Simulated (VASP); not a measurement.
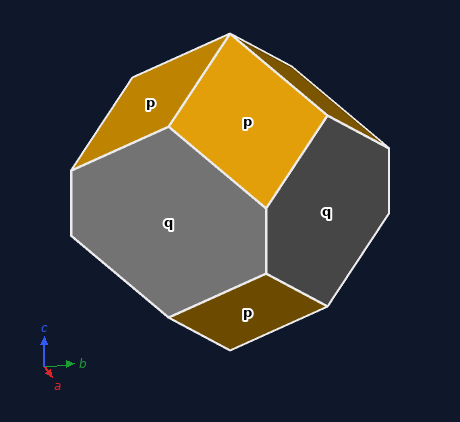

The shape was computed with the Donnay–Harker form of the Bravais–Friedel law: planes with larger spacing d grow more slowly and so show as larger faces; centring, glide planes and screw axes halve or divide d. Faces of one form share a colour. Cell of Si: space group I4/mmm (No. 139), a = 3.254 Å, b = 3.254 Å, c = 2.641 Å, α = 90.00°, β = 90.00°, γ = 90.00°. Source: a cell listed in the Materials Project, as set up for an electronic-structure calculation. Forms under 0.4 % of the area are left out.

> Which form is which colour?

yellow (p): {101} (d = 2.05 Å, 52 % of the area); grey (q): {110} (d = 2.30 Å, 48 % of the area).

Timing: the PBE single point behind this took 31 s of wall time on one MPI rank of AMD EPYC 7571. Launch command: `mpirun -np 1 vasp_std > vasp.out`. The host was shared, so the time is rough.
